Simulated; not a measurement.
A periodic structure is given below.

```cif
data_structure
_symmetry_space_group_name_H-M 'P m m n :1'
_symmetry_Int_Tables_number 59
_cell_length_a 2.9722
_cell_length_b 3.6472
_cell_length_c 7.0179
_cell_angle_alpha 90.000
_cell_angle_beta 90.000
_cell_angle_gamma 90.000
_cell_volume 76.08
loop_
_atom_site_label
_atom_site_type_symbol
_atom_site_symmetry_multiplicity
_atom_site_Wyckoff_symbol
_atom_site_fract_x
_atom_site_fract_y
_atom_site_fract_z
_atom_site_occupancy
Cu1 Cu 2 b 0.00000 0.50000 0.44333 1
Te1 Te 2 a 0.00000 0.00000 0.22546 1
```

**Describe what this structure looks like.**

Formula: CuTe. The structure has Pmmn (No. 59) symmetry and a primitive orthorhombic lattice. It has 4 atoms to the cell (2 Cu, 2 Te). Each Te atom is coordinated by four Cu and two Te (2.38 to 2.76 Å to Cu, 2.97 Å to Te). Some metal-metal contacts may not be counted. The contacts within bonding distance build CuTe layers parallel to (001).

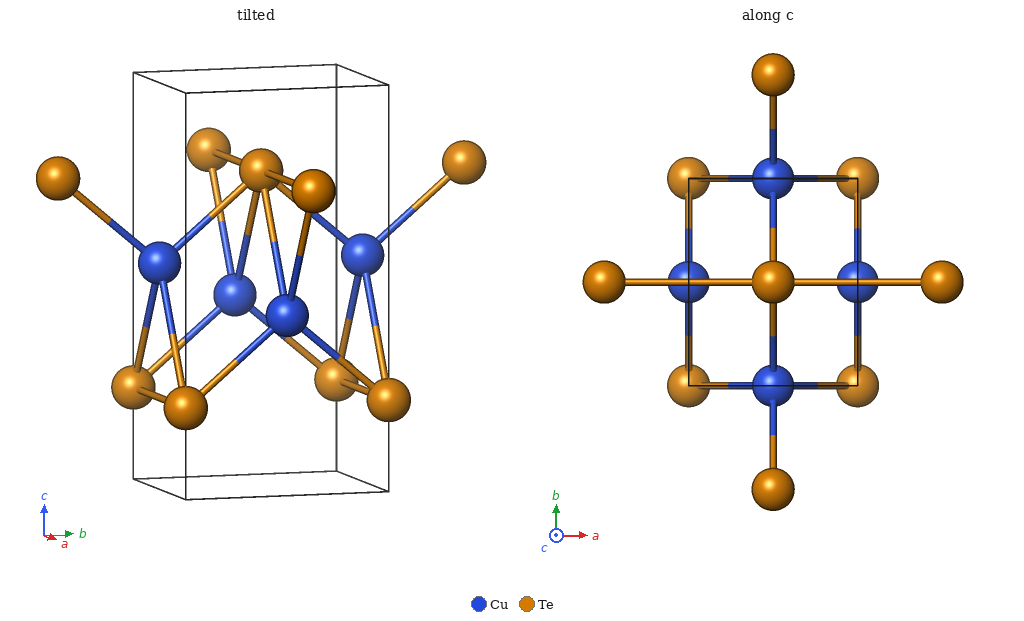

An orthographic ball-and-stick view of the structure, slightly off an axis and along the c axis. The conventional unit cell is outlined; an atom on or near a face, edge or corner is repeated at each equivalent position. Some neighbours outside the box are added. Colours: copper blue, tellurium orange.

Starting structure: a structure as deposited in the Crystallography Open Database. The cell was then strained or its atoms displaced on purpose. It went into a calculation with the program.

At this level of theory the cell isn't at rest (compressed, at 22 GPa and forces up to 2.2 eV/Å), so its distances can differ from those at equilibrium, the more so the softer the solid.

Time and hardware: the PBE single point behind this (4 atoms in its input) took 37 s of wall time on one thread (processor not recorded). The program was a development build.
